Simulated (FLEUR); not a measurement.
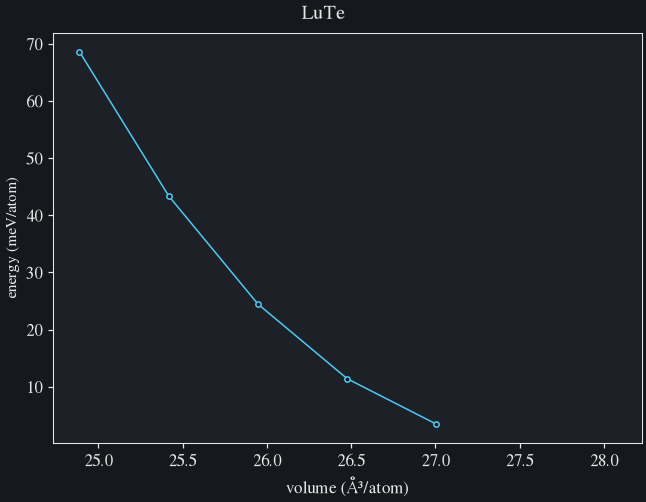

Plotted: energy against volume for LuTe, space group Fm-3m (No. 225).

The given structure:
```
Lu Te
1.0
     0.00000    2.98050    2.98050
     2.98050    0.00000    2.98050
     2.98050    2.98050    0.00000
Lu Te
1 1
Direct
  0.00000 0.00000 0.00000
  0.50000 0.50000 0.50000
```

How it was computed, with FLEUR MaX-R8.1 (later development tree): all-electron LAPW DFT, no spin polarisation; energies at scaled volumes of the given cell, shape and fractions fixed, counted from the fit's minimum, third-order Birch-Murnaghan fit. Level: PBE.

k mesh 8×8×8; occupations Fermi–Dirac; smearing width 0.05 eV; potentials all electron; program settings basis FLAPW, kmax 4.21 1/bohr.

The points at volume 27.54 Å³/atom and 28.07 Å³/atom are left out of the plot. What values does the calculation give there?

```tsv
volume (Å³/atom)	energy (meV/atom)
27.54	0.20
28.07	0.99
```
